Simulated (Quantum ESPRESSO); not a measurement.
## TiC: 7 runs along one coordinate

System: TiC (Fm-3m, 2 atoms in the cell).
Method: Kohn-Sham DFT of a periodic cell, r2SCAN, SG15 PBE 1.2, no spin polarisation (Quantum ESPRESSO 7.5).

The 7 runs differ only in the geometry, by an even scaling of the cell at fixed fractional positions. The structure derives from a Materials Project entry.

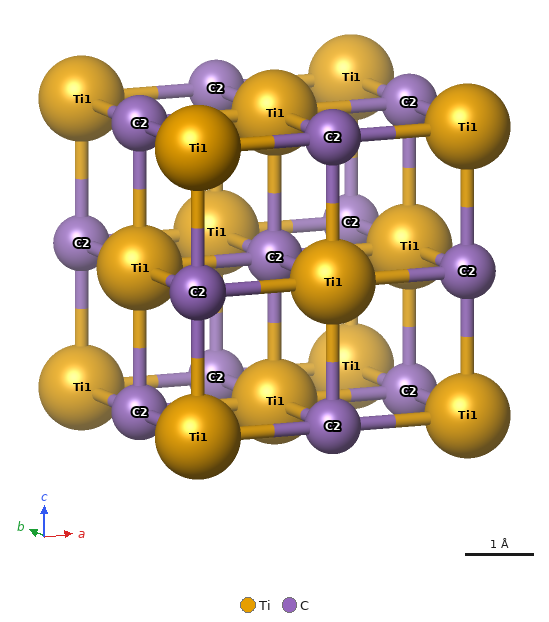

Figure 1. The structure of run 4 (ball-and-stick view of the cell 4 times as large as that of the calculation, set on its symmetry axes, seen slightly off an axis; atoms are numbered from 1 in the order of the input). An atom can appear more than once, as a periodic image.

**Input of run 4**
```
&CONTROL
  calculation = 'scf'
  prefix = 'pwscf'
  outdir = './tmp'
  pseudo_dir = './pseudo'
  tstress = .true.
  disk_io = 'nowf'
/
&SYSTEM
  ibrav = 0
  nat = 2
  ntyp = 2
  ecutwfc = 88
  nbnd = 14
  input_dft = 'r2scan'
  occupations = 'smearing'
  smearing = 'fd'
  degauss = 0.00367493
  nosym = .true.
  nr1 = 36
  nr2 = 36
  nr3 = 36
/
&ELECTRONS
  conv_thr = 1d-08
  electron_maxstep = 120
  mixing_beta = 0.5
/
ATOMIC_SPECIES
Ti    47.8670 Ti_ONCV_PBE-1.2.upf
C     12.0110 C_ONCV_PBE-1.2.upf
CELL_PARAMETERS angstrom
   0.0000000000    2.1657188437    2.1657188437
   2.1657188437    0.0000000000    2.1657188437
   2.1657188437    2.1657188437    0.0000000000
ATOMIC_POSITIONS crystal
Ti     0.0000000000    0.0000000000    0.0000000000
C      0.5000000000    0.5000000000    0.5000000000
K_POINTS automatic
8 8 8 0 0 0
```

Command:
```bash
OMP_NUM_THREADS=1 mpirun -n 2 pw.x -nk 2 -in pw.in > pw.out
```

Lattice vectors (Å) and fractional positions of run 4:
```
   0.000000    2.165719    2.165719
   2.165719    0.000000    2.165719
   2.165719    2.165719    0.000000
Ti  0.000000  0.000000  0.000000
C   0.500000  0.500000  0.500000
```

Run 5 differs from it as follows:
```diff
-   0.0000000000    2.1657188437    2.1657188437
-   2.1657188437    0.0000000000    2.1657188437
-   2.1657188437    2.1657188437    0.0000000000
+   0.0000000000    2.1800617706    2.1800617706
+   2.1800617706    0.0000000000    2.1800617706
+   2.1800617706    2.1800617706    0.0000000000
```

**Results, with one run withheld**

```tsv
run	volume per atom (Å³)	free energy per atom, from the lowest run given (meV)	pressure (GPa)
1	9.548	30.36	17.51
2	9.752	12.42	10.82
3	9.955	2.55	4.77
4	10.158	0.00	−0.72
5	10.361	?	?
6	10.564	14.16	−10.18
7	10.767	29.68	−14.27
```

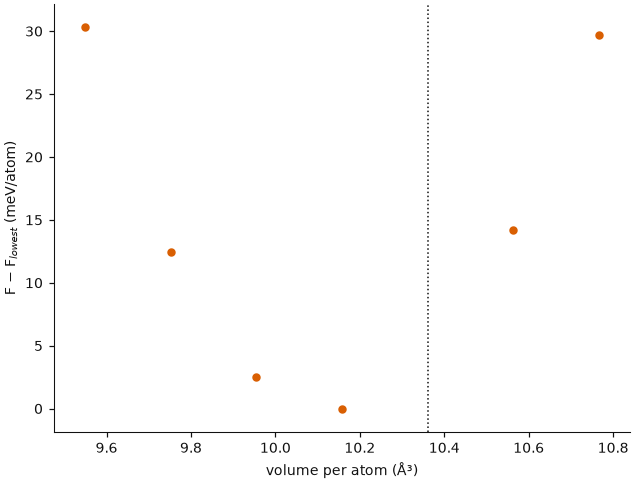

Figure 2. Free energy per atom of the runs given; the dotted line marks run 5.

Estimate the energy of run 5 from the others.

A cubic polynomial in V^(−2/3) (the Birch–Murnaghan form), fitted to the 6 runs given, misses them by at most 0.02 meV per atom. With x = V^(−2/3) − 0.21389 Å⁻², it reads F = −0.0055644 + 261.8 x + 4.1103e+05 x² − 2.0654e+05 x³ (meV per atom). At run 5 it gives 4.07 meV per atom, and the run itself gives 4.07. The slope of the fit gives a pressure −dF/dV of −5.65 GPa there, and the run prints −5.68 GPa. The fit has its minimum at 10.132 Å³ per atom, where V d²F/dV² gives 264 GPa: the bulk modulus at this level, since symmetry fixes the shape and the positions.

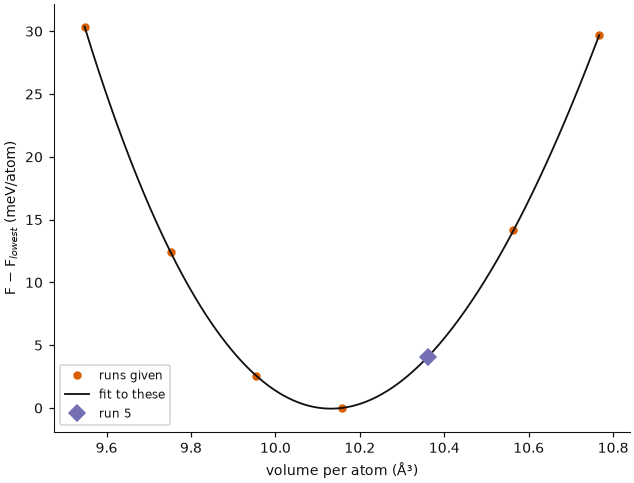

Figure 3. The fit and the withheld run.

**Some lines of the output (run 5)**
```
[...]
     total energy              =    -126.63655170 Ry
     total energy              =    -126.69684870 Ry
     total energy              =    -126.86789903 Ry
     total energy              =    -126.93353473 Ry
     total energy              =    -126.93416831 Ry
     total energy              =    -126.93417675 Ry
     total energy              =    -126.93418306 Ry
     total energy              =    -126.93418324 Ry
     total energy              =    -126.93418328 Ry
     the Fermi energy is    14.5514 ev
!    total energy              =    -126.93418329 Ry
     The total energy is F=E-TS. E is the sum of the following terms:
     Computing stress (Cartesian axis) and pressure
          total   stress  (Ry/bohr**3)                   (kbar)     P=      -56.83
```

Notes: Further notes kept with the run: potentials made for another functional. Points of doubt noted for this run: coarse mesh; potentials made for another functional.

Cost: 7 timed runs behind this (r2SCAN single point; inputs of 2 atoms) needed 65 to 72 s of wall time each (median 67 s), on 2 MPI ranks of AMD EPYC 9R45 (Zen 5). The hosts were shared, so the times are rough.
